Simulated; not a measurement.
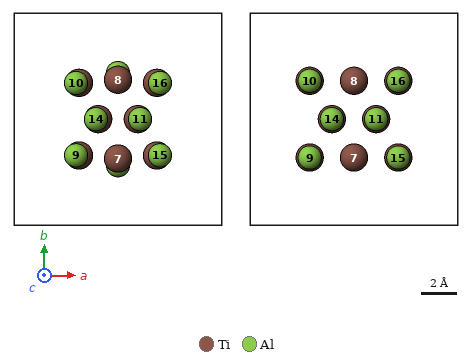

Two geometries of a wire of composition TiAl, drawn at one scale. One is the start of a relaxation, the other its converged end. Style: spheres-only. Shown: the cell of the calculation, with the vacuum cut short, along the c axis.

These are results of an electronic-structure code, DFT PBE, scalar-relativistic, plane waves, PAW, not measurements. Set-up: plane-wave cutoff 420 eV; k-point mesh 1 × 1 × 10; occupations gaussian; smearing width 0.05 eV; no spin polarisation; cell relaxed at fixed a, b, alpha, beta, gamma; force threshold 0.02 eV/Å; at most 45 steps.

Question: Which geometry has the lower energy?

Answer: The left one is the relaxed one. Case: wire along [1 1 1], 16 atoms a period. The largest moves relative to the centre of the atoms, 0.45 Å, are those of Al atoms. Largest moves by element: Al 0.45 Å, Ti 0.38 Å. Along the periodic axis the drawn cell goes c 5.519 → 5.467 Å (−0.9 %). Near-neighbour distances that change, for instance: Ti–Ti 3.186 → 2.575 Å, Al–Al 3.186 → 2.798 Å, Ti–Ti 3.186 → 2.834 Å, Ti–Ti 3.186 → 2.908 Å. New near contacts form, among them: Ti–Ti (3.19 → 2.58 Å). Among the angles between lasting bonds that change: Ti–Al–Ti 180.0° → 154.5°, Al–Ti–Al 70.5° → 91.3°, Ti–Al–Ti 109.5° → 93.2°. Over 7 accepted moves (8 points after the start) the energy falls by 1.913 eV per cell of the calculation. Largest force component: 1.2 eV/Å at the start, 0.019 eV/Å at the end. At 1 point the geometry stayed and the basis and grid were re-selected for the new cell (energy shift of 0.5 meV per cell of the calculation at most each time).

Limits of the set-up: the k-point mesh may be coarse for a cell with partly filled bands.

The PBE cell relaxation behind this (16 atoms in its input) took 2 min of wall time on 4 threads of Arm Neoverse V2, with a peak memory of 2.5 GiB. The command was `dft run input.yaml --threads 4 --pin off --max-ram 11264MiB --backend cpu --events-out ev --progress --plain --runs-dir out`. The host was shared with other jobs. The program was a development build.
